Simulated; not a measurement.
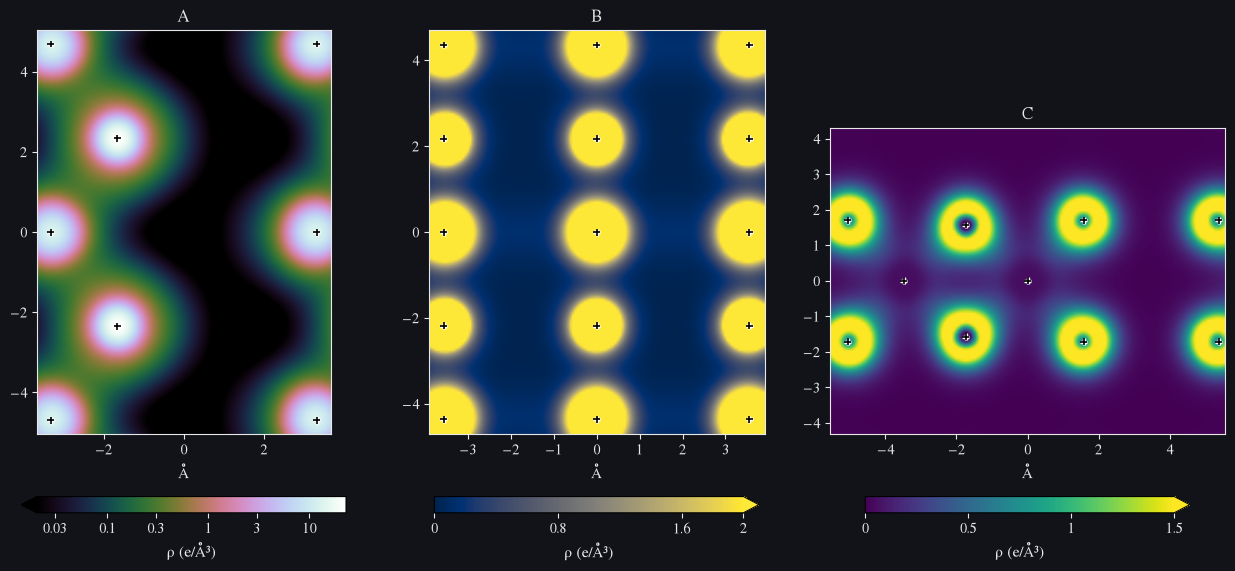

The valence pseudo-density of 3 systems, each on a plane through atoms (crosses mark nuclei in the plane).

Theory: DFT PBE, scalar-relativistic, plane waves, PAW.

System 1: AlCl$_{3}$, the (101̄) plane of the conventional cell. Space group C2/m; a cell that goes back to a database of computed crystals (as listed there, or changed since), not necessarily the ambient phase; started from the database_12 prototype, which need not be the ambient phase.

System 2: InSb, the (011) plane of the conventional cell. Space group F-43m; a cell that goes back to a database of computed crystals (as listed there, or changed since), not necessarily the ambient phase.

```yaml
crystal:
  lattice:
    - [6.63322, 0.00000, 0.00000]
    - [0.00000, 0.00000, -6.63322]
    - [0.00000, 6.63322, 0.00000]
  atoms:
    - { symbol: In, position: [0.50000, 0.50000, 0.00000] }
    - { symbol: In, position: [0.00000, 0.50000, 0.50000] }
    - { symbol: In, position: [0.00000, 0.00000, 0.00000] }
    - { symbol: In, position: [0.50000, 0.00000, 0.50000] }
    - { symbol: Sb, position: [0.25000, 0.75000, 0.25000] }
    - { symbol: Sb, position: [0.75000, 0.75000, 0.75000] }
    - { symbol: Sb, position: [0.75000, 0.25000, 0.25000] }
    - { symbol: Sb, position: [0.25000, 0.25000, 0.75000] }
```

System 3: YF$_{3}$, the (001) plane of the conventional cell. Space group Immm; started from the random prototype, which need not be the ambient phase.

```cif
data_structure
_symmetry_space_group_name_H-M 'P 1'
_symmetry_Int_Tables_number 1
_cell_length_a 3.5594
_cell_length_b 4.3562
_cell_length_c 8.9050
_cell_angle_alpha 90.000
_cell_angle_beta 90.000
_cell_angle_gamma 90.000
_cell_volume 138.08
loop_
_atom_site_label
_atom_site_type_symbol
_atom_site_fract_x
_atom_site_fract_y
_atom_site_fract_z
_atom_site_occupancy
Y1 Y 0.50000 0.00000 0.00000 1
Y2 Y 0.00000 0.50000 0.50000 1
F1 F 0.00000 0.00000 0.14809 1
F2 F 0.50000 0.50000 0.64809 1
F3 F 0.00000 0.00000 0.85191 1
F4 F 0.50000 0.50000 0.35191 1
F5 F 0.00000 0.00000 0.50000 1
F6 F 0.50000 0.50000 0.00000 1
```

Which map belongs to which system?

Answer. Panel A is system 2, InSb: the plane holds In and Sb. In–Sb (2.87 Å): ρ at the midpoint is about 0.33 e/Å³. Panel B is system 3, YF$_{3}$: the plane holds Y and F. Y–F (2.18 Å): the density is about 0.49 e/Å³ at the midpoint. Panel C is system 1, AlCl$_{3}$: the plane holds Al and Cl. Al–Cl (2.35 Å): the density is about 0.49 e/Å³ at the midpoint.

Run times: 3 timed runs behind this (PBE cell relaxation; inputs of 2 to 8 atoms) took 30 to 41 s of wall time each, on one thread of various Arm Neoverse and Intel Xeon processors. Launch command: `dft run input.yaml --threads 1 --pin off --max-ram 2560MiB --backend cpu --events-out ev --progress --plain --runs-dir out`. The hosts were shared with other jobs. The program was a development build.
